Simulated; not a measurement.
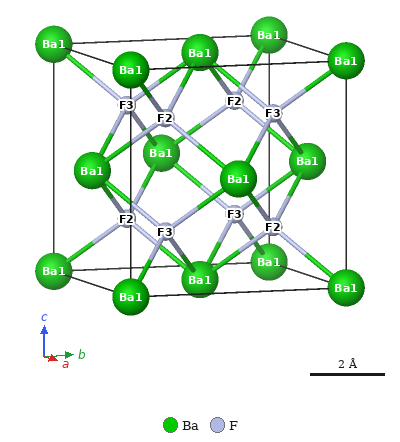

Fig. 1: The input geometry (ball-and-stick view of the cell 4 times as large as that of the calculation, set on its symmetry axes, seen slightly off an axis; atoms are numbered from 1 in the order of the input). An atom can appear more than once, as a periodic image.

## Run report: BaF2, single-point calculation

- system: BaF2 (3 atoms in the cell)
- method: DFT, PBEsol, plane waves, PAW, no spin polarisation

The structure derives from an entry of the Crystallography Open Database. The geometry comes from this level: r2SCAN. Figures and captions count atoms from 1; the log counts them from 0 in places.

Output:
```
scf.n_extra_bands = 4 over 12 filled bands (N_el = 24.0): the run solves 16 bands
Engine: dft, aarch64-unknown-linux-gnu
Pseudopotentials: kind: paw
Pseudopotential: Ba, paw, valence charge 10, recommended cutoff 420 eV (normal), Ba.paw
Pseudopotential: F, paw, valence charge 7, recommended cutoff 420 eV (normal), F.paw
Functional definition: PBEsol
  exchange = pbesol_x
  correlation = pbesol_c
Crystal: 3 atoms, lattice volume = 59.418 Å³
Basis set: ecut = 420 eV, 1211 PW (Γ), exchange–correlation on 60×60×60 points (8 copies of the dense FFT grid, shifted against one another)
Bands: 16, of which v1, the nominal top of the filled ones, is band 12 counted from 1 (11 counted from 0)
Symmetry: 48 space group operations
Space group: Fm-3m (ITA 225), of the structure as read, at distance tolerance 3.9e-5 Å
k-points: 16 of 216
Non-local potential: Ba, projectors of the file, l = 0: 3, l = 1: 2, l = 2: 2, l = 3: 2
Non-local potential: F, projectors of the file, l = 0: 2, l = 1: 2, l = 2: 1
PAW form: soft (Blöchl's): semilocal exchange-correlation on the pseudo side does not see the compensation charge
PAW frozen core: Ba, regenerated for the run's functional, and the local potential with it (the file was generated under x = pbe(κ = 0.804, μ = 0.2195149727645171), c = pbe(β = 0.06672455060314922))
PAW frozen core: F, regenerated for the run's functional, and the local potential with it (the file was generated under x = pbe(κ = 0.804, μ = 0.2195149727645171), c = pbe(β = 0.06672455060314922))
PAW one-centre angular grid: Ba, 194 points (default); XC on 64 Gauss nodes
PAW one-centre angular grid: F, 110 points (default); XC on 64 Gauss nodes
Initial density: superposition of atomic densities (neutral atoms: chi_scale 0, normalization atom), corrected by the library's trained network
Initial wavefunctions: pseudopotential atomic-orbital guess
Functional: x = pbesol(κ = 0.804, μ = 0.12345679012345678), c = pbesol(β = 0.046)
SCF iter   1: F=—  HF=-7469.626498 eV  |F-HF|=—  |Δ(HF+E_count)|=         —  Δρ=1.19e-2  dr2=5.42e-2  ethr=1.77e-3  ⟨swp⟩=4.9  Hψ=1334  notcnv=0  defer=22
preconditioner: auto → none  [insulator: Δε(μ)=6.539 eV  Ē_g=16.545 eV  n_scr=14 (ndim 8)  ℏωp=23.6 eV  f_vac=0.138  ε∞_Penn≈3.0]
SCF iter   2: F=—  HF=-7469.615594 eV  |F-HF|=—  |Δ(HF+E_count)|=   1.09e-2  Δρ=6.76e-3  dr2=1.68e-2  ethr=2.26e-4  ⟨swp⟩=2.5  Hψ=608  notcnv=0  defer=28
SCF iter   3: F=—  HF=-7469.610847 eV  |F-HF|=—  |Δ(HF+E_count)|=   4.75e-3  Δρ=5.23e-4  dr2=1.00e-4  ethr=6.98e-5  ⟨swp⟩=2.6  Hψ=430  notcnv=0  defer=27
SCF iter   4: F=—  HF=-7469.610948 eV  |F-HF|=—  |Δ(HF+E_count)|=   1.01e-4  Δρ=2.96e-4  dr2=3.03e-5  ethr=4.19e-7  ⟨swp⟩=2.4  Hψ=476  notcnv=0  defer=28
SCF iter   5: F=—  HF=-7469.610967 eV  |F-HF|=—  |Δ(HF+E_count)|=   1.89e-5  Δρ=3.70e-5  dr2=4.60e-7  ethr=1.26e-7  ⟨swp⟩=2.0  Hψ=351  notcnv=0  defer=25
SCF iter   6: F=-7469.610967 eV  HF=-7469.610967 eV  |F-HF|=9.75e-9  |Δ(HF+E_count)|=   9.55e-9  Δρ=7.59e-6  dr2=1.62e-8  ethr=4.17e-10  ⟨swp⟩=12.4  Hψ=2506  notcnv=0
SCF 1 converged in 6 iterations: F = -7469.610967 eV  dr2 = 1.62e-8
  greatest PAW one-centre occupation: 0.955 electrons in one spin orbital (limit 2), on the Ba atom at site 0 (counted from 0), in its partial waves of l = 0
```

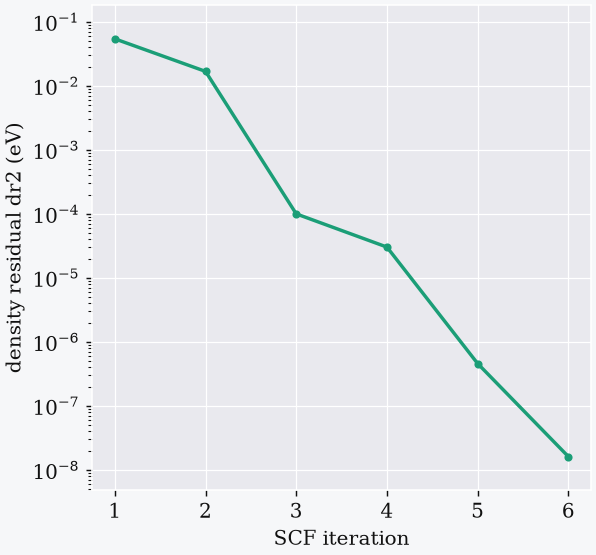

Fig. 2: Convergence of the self-consistent field: density residual dr2 against the SCF iteration. The residual falls at every step.

```
SCF converged after 6 iterations
Free energy (F): -7469.610967 eV
Harris-Foulkes:  -7469.610967 eV  (|F-HF|=9.75e-9)
Internal energy: -7469.610967 eV  (E = F + TS)
E sigma→0 (E₀):  -7469.610967 eV
Fermi energy:    3.013628 eV
--- Per-component energies (eV) ---
  E_band       = -103.376097
  E_kinetic    = 582.043002
  E_local      = -1545.679355  (includes V_loc(G=0)·N_el)
  E_nonlocal   = 205.566295
  E_hartree    = 581.687650
  E_xc         = -325.792892
  E_vxc        = -340.512269  (∫ρ·V_xc dr)
  E_paw        = -5527.392931  (= ΣΔE_a)
  E_vpaw       = -168.168065  (= ΣTr[D̂ρ^β])
  E_aug_tail   = 0.004073  (compensation charges beyond the density's cutoff)
  E_ewald      = -1440.283127
  E_core_change = 0.236318  (= ΣΔE_core)
  E_smearing   = -0.000000  (= −TS)
  E_closure    = 0.000000  (closes the sum)
  Σ components = -7469.610967   (vs F -7469.610967, Δ=0.00e0)
--- Forces (eV/Å), atoms counted from 1 ---
  atom   1  Ba    -0.00000000     0.00000000     0.00000000
  atom   2  F     -0.00000000     0.00000000     0.00000000
  atom   3  F      0.00000000    -0.00000000     0.00000000
  max |Σ_I F_I| component: 9.25e-18 eV/Å
--- Stress (GPa, compression-positive) ---
       -1.601555       0.000000       0.000000
        0.000000      -1.601555       0.000000
        0.000000       0.000000      -1.601555
  P = ⅓ Tr σ = -1.6016 GPa (-16.016 kbar)
--- Band table (eV; the first three rows and the last of 16) ---
  k-point 0: bands = ["-19.9193", "-15.7767", "-15.7144", "-4.7438", "-4.7438", "-4.7438", "1.5179", "1.5179", "1.5179", "2.9350", "2.9350", "2.9350", "9.7489", "12.2469", "12.2469", "14.4558"]
  k-point 1: bands = ["-19.8670", "-15.8072", "-15.7762", "-4.7943", "-4.7875", "-4.7875", "1.6317", "1.6317", "1.8012", "2.7567", "2.9023", "2.9023", "10.3506", "12.2236", "12.2236", "14.1108"]
  k-point 2: bands = ["-19.7561", "-15.9450", "-15.8301", "-4.8800", "-4.8713", "-4.8713", "1.8403", "1.8403", "2.3627", "2.4859", "2.8599", "2.8599", "11.4418", "12.2263", "12.2263", "13.3404"]
  k-point 15: bands = ["-19.6185", "-16.0522", "-15.9520", "-5.1696", "-5.0107", "-4.7205", "1.6969", "2.5178", "2.6739", "2.6915", "2.7067", "2.8309", "10.4719", "12.4281", "13.0670", "13.5760"]
```

File v_z.tsv:
```
# z_ang	v_es[eV]	v_tot[eV]
# format = dft-planar-average/11
# xc	pbesol
# density_cutoff_ev	1680
# datasets	Ba=:simpson_from_first_knot:soft:shift=-1146388	F=:simpson_from_first_knot:soft:shift=-301354
# lattice	0.000000000	3.097161242	3.097161242
# lattice	3.097161242	0.000000000	3.097161242
# lattice	3.097161242	3.097161242	0.000000000
# sites	3
# site	56	0.000000000	0.000000000	0.000000000
# site	9	1.548580621	1.548580621	1.548580621
# site	9	4.645741864	4.645741864	4.645741864
0.000000	4.072001e-2	-1.091274e1
0.146002	1.647578e-1	-1.079902e1
0.292003	2.403376e-1	-1.070308e1
0.438005	1.295977e-1	-1.075559e1
0.584006	1.374047e-1	-1.063692e1
0.730008	4.265506e-1	-1.012074e1
0.876009	1.052843e0	-9.183099e0
1.022011	2.021034e0	-7.782317e0
1.168013	3.211111e0	-6.035391e0
1.314014	4.503070e0	-4.135120e0
1.460016	5.830228e0	-2.095922e0
1.606017	7.124283e0	-1.195794e-1
1.752019	8.350293e0	1.583429e0
1.898021	9.353760e0	3.000708e0
2.044022	9.819552e0	3.826420e0
2.190024	9.877294e0	4.020591e0
2.336025	9.819552e0	3.826420e0
2.482027	9.353760e0	3.000708e0
2.628028	8.350293e0	1.583429e0
2.774030	7.124283e0	-1.195794e-1
2.920032	5.830228e0	-2.095922e0
3.066033	4.503070e0	-4.135120e0
3.212035	3.211111e0	-6.035391e0
3.358036	2.021034e0	-7.782317e0
3.504038	1.052843e0	-9.183099e0
3.650040	4.265506e-1	-1.012074e1
3.796041	1.374047e-1	-1.063692e1
3.942043	1.295977e-1	-1.075559e1
4.088044	2.403376e-1	-1.070308e1
4.234046	1.647578e-1	-1.079902e1
```

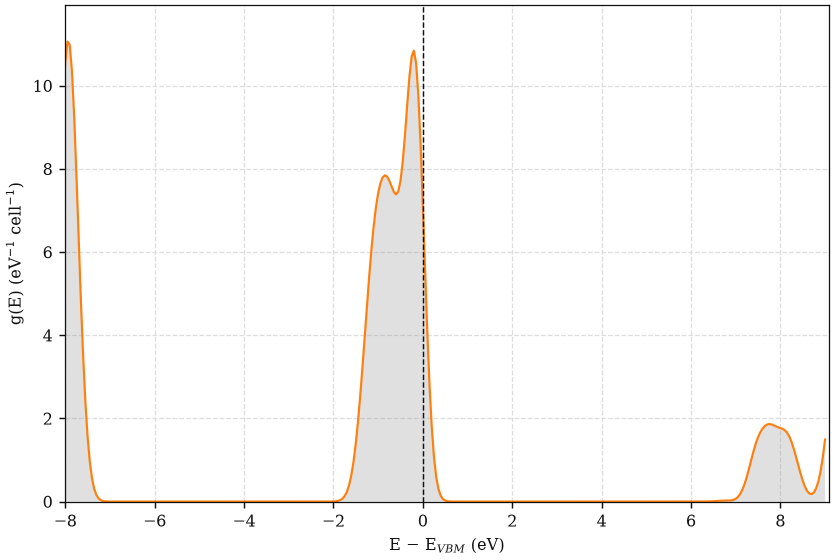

Fig. 3: Density of states (the curve is built from the levels of the k mesh with Gaussians 0.4 eV wide, which also blur the band edges), with energies from the valence-band top. There is a gap of 6.74 eV on the k-point mesh. Small ripples come from the finite k-point mesh.

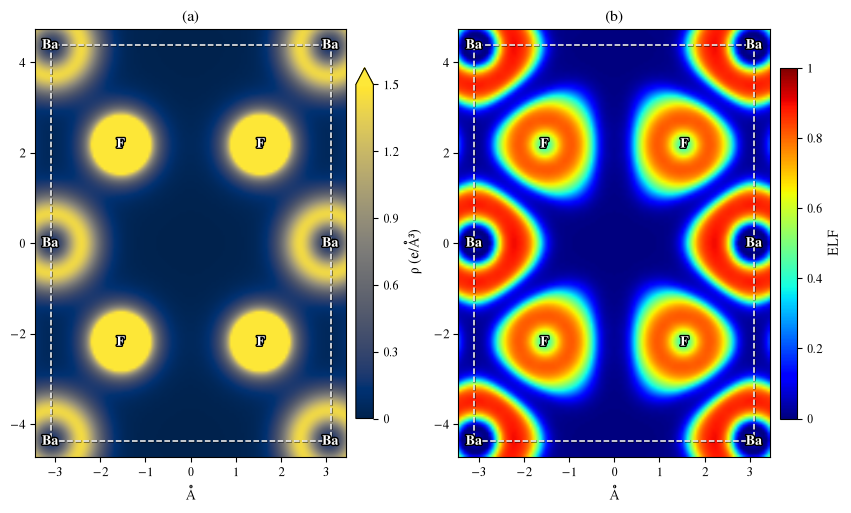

Fig. 4: (a) valence pseudo-density; (b) ELF on the (101) plane of the conventional cell. Away from the nuclei the density in this plane falls to 0.003 e/Å³ at its lowest. The strong features right at Ba lie inside the PAW spheres (semicore, d or f shells) and say nothing about bonding. The fields are those of the smooth PAW valence density.

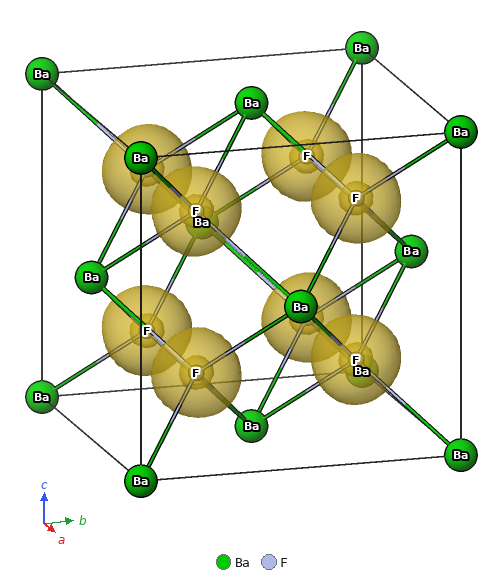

Fig. 5: Isosurface of the electron localisation function at 0.7 (yellow), seen slightly off an axis. Core shells and regions of very low density are left out. Sticks mark near contacts. The outline is the cell set on symmetry axes.

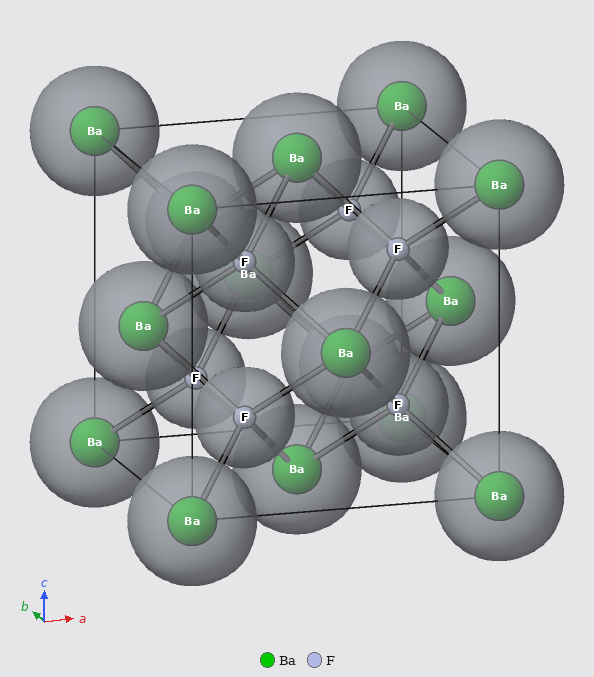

Fig. 6: Isosurface of the valence charge density (pseudo) at 0.3 e/Å³ (grey), seen slightly off an axis. Sticks mark near contacts. The outline is the cell set on symmetry axes. At this value the density breaks into separate islands; it holds about 85 % of the electrons treated as valence (semicore included). It is pinched off along the Ba–F (2.68 Å) contacts. On the grid the lowest density along these lines, outside the cores, is 0.2 e/Å³ (Ba–F, 2.68 Å).

This output came from the following input.

Input file:
```yaml
crystal:
  lattice:
    - [0.0, 3.0971612425, 3.0971612425]
    - [3.0971612425, 0.0, 3.0971612425]
    - [3.0971612425, 3.0971612425, 0.0]
  atoms:
    - { symbol: Ba, position: [0.0, 0.0, 0.0] }
    - { symbol: F, position: [0.25, 0.25, 0.25] }
    - { symbol: F, position: [0.75, 0.75, 0.75] }
kpoints:
  mp_grid: { grid: [6, 6, 6] }
hamiltonian:
  xc: pbesol
scf:
  occupations: { method: fixed }
  n_extra_bands: 4
output:
  forces: true
  stress: true
  eigenvalues: true
  write_density: true
  write_potential: true
  elf: true
  volumetric_format: npy
```

Run as:
```bash
dft run input.yaml --threads 4 --pin off --max-ram 3686MiB --backend cpu --events-out ev --progress --plain --runs-dir out
```

Summary:

```json
{"quantity": "outcome", "value": "converged"}
{"quantity": "space group (tolerance 0.01 Å)", "value": "Fm-3m (225)"}
{"quantity": "electrons treated", "value": "24"}
{"quantity": "free energy", "value": "−7469.6110 eV"}
{"quantity": "Fermi energy", "value": "3.014 eV"}
{"quantity": "gap on the k-point mesh", "value": "6.74 eV"}
{"quantity": "pressure", "value": "−1.60 GPa"}
{"quantity": "largest force (length of the vector)", "value": "under 0.001 eV/Å"}
{"quantity": "hardware", "value": "4 threads of Arm Neoverse V2, 24 GiB of memory available, shared host"}
{"quantity": "peak memory", "value": "0.32 GiB"}
```

The PBEsol single point behind this (3 atoms in its input) took 0.49 s of wall time on 4 threads of Arm Neoverse V2. The machine was shared, and the program was a development build.
